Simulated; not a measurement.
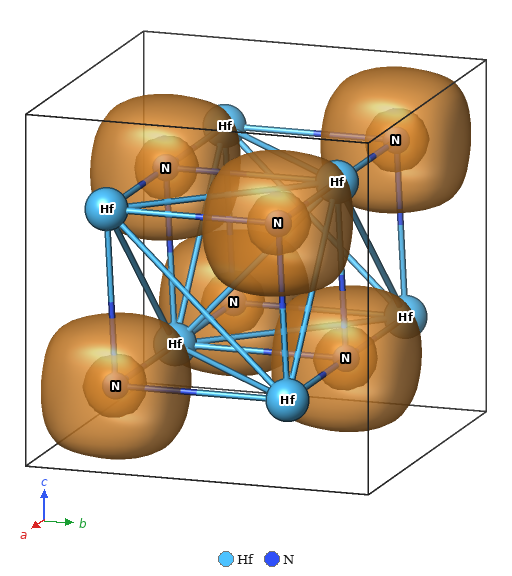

HfN. Isosurface of the electron localisation function at 0.6 (orange), seen slightly off an axis. Only the valence region is drawn (cores and ρ < 0.01 e/Å³ removed). Sticks mark near contacts.

Space group Cmcm; a point of a scan over the structure, not its minimum; not relaxed (largest force 0.8 eV/Å); PAW files of the earlier set (soft_1).

Method: DFT LDA, scalar-relativistic, plane waves, PAW.

In a PAW calculation such maps are meaningful between the atoms, not at the nuclei.

Question: Where are the electrons localised?

Answer: At this value the surface marks out four regions wrapped around N (the valence shell of each), counted in one cell of 8 atoms. Regions shared between cells count once.

Values along some short contacts:
Hf–N (2.23 Å): the ELF peaks at about 0.80 in the valence shell of N, 0.6 Å from its nucleus, and drops to about 0.15 between the two atoms (no shared electron pair shows on this line). Hf–Hf (3.07 Å): the ELF is about 0.15 at the midpoint (no shared electron pair shows on this line).

Cost: the LDA single point behind this (4 atoms in its input) took 49 s of wall time on 2 threads of Arm Neoverse N1, with a peak memory of 0.73 GiB. The command was `dft run input.yaml --threads 2 --pin off --max-ram 4096MiB --backend cpu --events-out ev --progress --plain --runs-dir out`. The host was shared, so the time is rough. The program was a development build.
